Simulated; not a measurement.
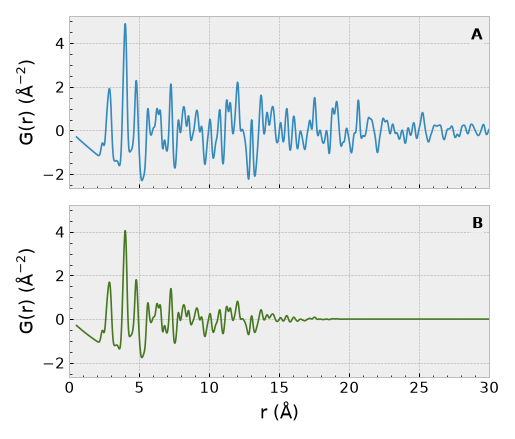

Simulated X-ray pair distribution function, G(r) = R(r)/r − 4πρ₀r, summed over the atomic distances of the structure with each pair weighted by the product of the atomic numbers (X-ray weights at Q = 0); every distance is a Gaussian of σ = 0.10 Å, for spherical particles of AgBiSCl2 with the bulk structure: the bulk G(r) is multiplied by the envelope of a sphere of diameter D, 1 − 3r/2D + r³/2D³, with no surface relaxation. The number density is 0.0485 atoms per Å³. It is based on coordinates from a relaxation (final pressure about 5 GPa) with DFT, PAW plane waves, lda.

Q: The diameters are 20 and 40 Å. Which curve belongs to which?

A: curve A: 40 Å; curve B: 20 Å. The smaller the particle, the sooner the oscillations die out.

Run time: the run behind this (10 atoms in its input) took 2.6 min (wall time) on 2 threads of Intel Xeon Platinum 8259CL (Skylake/Cascade Lake), with a peak memory of 0.77 GiB. The host was shared, and the program was a development build.
